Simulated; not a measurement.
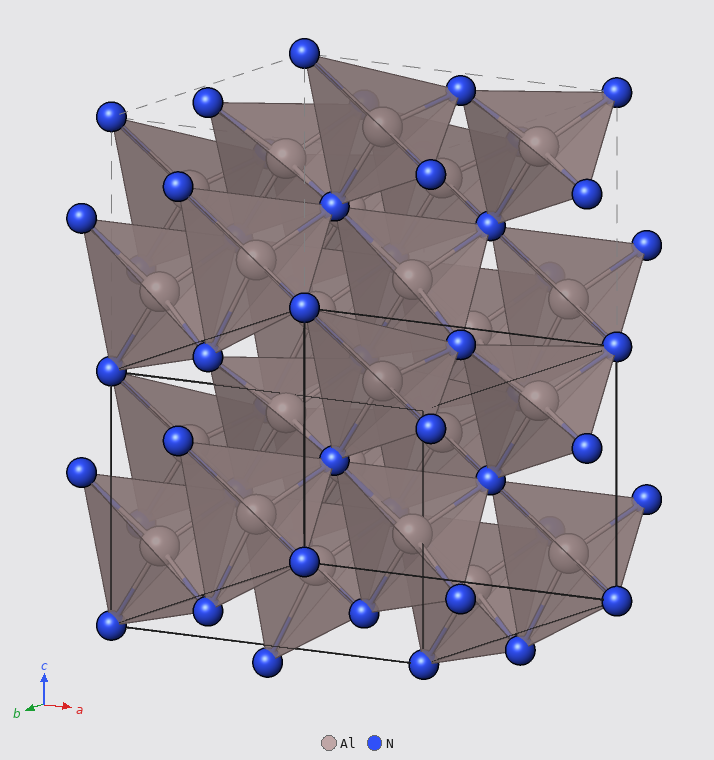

Shown here is a polyhedral view of the crystal, taken from a general direction. One conventional unit cell is drawn solid; the view covers 1×1×2 cells. Some atoms of the next cells are drawn as well.

AlN, space group Cmm2 (No. 35), a = 6.18 Å, b = 6.18 Å, c = 4.37 Å, α = 90.00°, β = 90.00°, γ = 90.00°.

Computational set-up: DFT r2SCAN, scalar-relativistic, plane waves, PAW, a 500 eV plane-wave basis, k-points about 0.24 Å⁻¹ apart, Gaussian smearing of 0.05 eV, no spin polarisation.

### What does the calculation say: metal or gapped?

An insulator at this level, with a gap of 3.63 eV on the k-mesh (the true edges may lie between mesh points, so the gap can be somewhat smaller).

### What pressure does the calculation give for this cell?

The computed pressure is 3.1 GPa (compressed: it would expand). The stress isn't hydrostatic: its largest component is 5.7 GPa in size.

The initial geometry was a structure listed in the Materials Project. The cell was then strained or its atoms displaced on purpose. It was run through an electronic-structure code as a DFT input.

At this level of theory the run's own cell isn't at rest (forces up to 5.8 eV/Å), so its distances can differ from those at equilibrium, the more so the softer the solid.

Timing: the r2SCAN single point behind this (8 atoms in its input) took 34 s of wall time on one thread of Intel Xeon at 2.5 GHz (Skylake/Cascade Lake), with a peak memory of 0.48 GiB. Command: `dft run input.yaml --threads 1 --pin off --max-ram 2560MiB --backend cpu --events-out ev --progress --plain --runs-dir out`. The host was shared, and the program was a development build.
